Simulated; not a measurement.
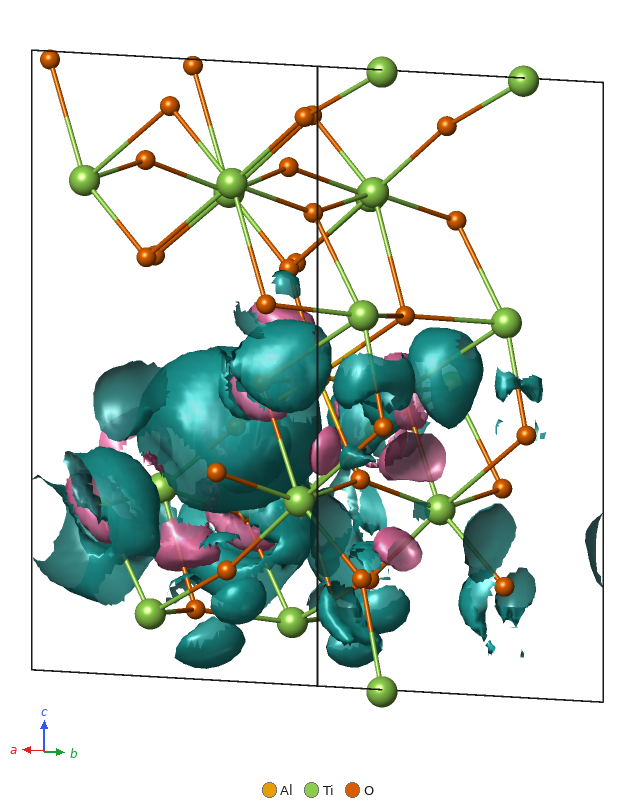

Al on a titanium site in TiO2 (48-site supercell, charge −1 at the neutral defect's positions). Change of density from the neutral defect, for each electron added, positive where density is gained: teal surfaces at +0.005 and pink ones at −0.005 1/Å³, in the supercell (defect at the centre) seen along [110] (the regions close to the nuclei are left out). Cores are masked to 0.8 Å (Al), 1.0 Å (Ti) and 0.6 Å (O).

Host space group C2/m; k mesh 2×2×1, Gaussian smearing of 0.05 eV; spin-polarised; the charge is compensated by a uniform background, with no correction for the cell's size. The host cell comes from a database of computed structures, not from a measurement. Periodic copies of the defect are only 7.5 Å apart, so its states may overlap. The defect started at one place with small seeded moments; other sites and spin states weren't tried.

All numbers below come from DFT PBE, scalar-relativistic, plane waves, PAW.

The plotted fields are those of the smooth pseudo-waves, so they aren't physical inside the PAW spheres.

### Where does the charge come from or go?

The map is the change of the whole density, so it holds the host's screening as well as the carrier: about 30 % of it stands above the even share that like atoms far from the site hold, and about 30 % lies on the seven atoms within 2.1 Å of the site, out of 48. The largest shares are on one O atom 1.9 Å from the site (20 %) and two O atoms 4.2 Å from the site (10 % together).
Shares are sums over atomic cells sized by the Bader volumes.
The moment goes from 1.0 to 0.0 μB.
The moment changes by about one μB, so the electron added is of one spin; this alone doesn't say whether it belongs to the defect or to a host band.

Time and hardware: 4 timed runs behind this (inputs of 48 atoms) needed 6.3 s to 2 min of wall time each, on 4 threads of Intel Xeon 6975P-C (Granite Rapids). Launch command: `dft run input.yaml --threads 4 --pin off --max-ram 10240MiB --backend cpu --events-out ev --progress --plain --runs-dir out`. The machines were shared, and the program was a development build.
